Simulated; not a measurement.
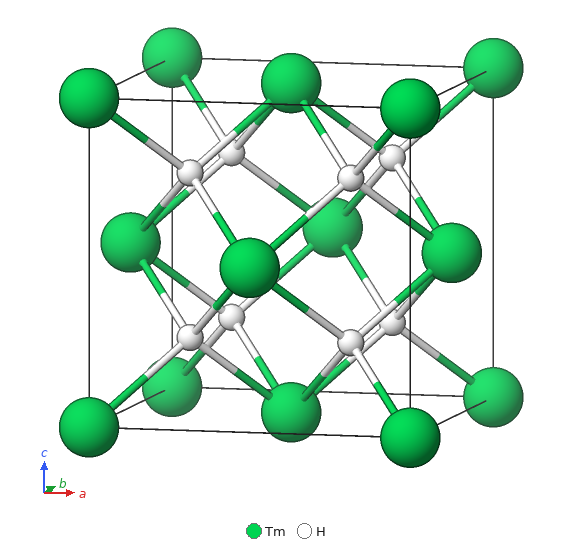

Drawn in the ball-and-stick manner and seen slightly off an axis. One conventional unit cell is framed, with atoms on its boundary repeated.

Lattice: a = 5.090 Å, b = 5.090 Å, c = 5.090 Å, α = 90.00°, β = 90.00°, γ = 90.00°.

Connected in the drawing: H–Tm up to 2.78 Å (cut-off distances).

### What ratio of elements does the structure have?

TmH₂. The cell holds 4 Tm, 8 H, counting shared atoms by their share.

### Lattice type?

Face-centred cubic.

### State the space group and its number.

Fm-3m (No. 225), with Tm on 4a and H on 8c.

### Structure type?

Fluorite (CaF₂ type).

### Which atoms are bonded to H?

Four Tm in a tetrahedral arrangement at about 2.2 Å.

### What extended units do the bonds make?

The bonds build a three-dimensional framework.

The initial geometry was a structure as deposited in the Crystallography Open Database. Earlier steps of the study may have refined or changed the cell and positions. It was run through an electronic-structure code as a DFT input.

At this level of theory the cell isn't at rest (compressed, at 6 GPa), so its distances can differ from those at equilibrium, the more so the softer the solid.

Time and hardware: the run behind this (3 atoms in its input) took 0.96 s of wall time on 2 threads of Arm Neoverse V2, with a peak memory of 0.29 GiB. The command was `dft run input.yaml --threads 2 --pin off --max-ram 6144MiB --backend cpu --events-out ev --progress --plain --runs-dir out`. The host was shared, and the program was a development build.
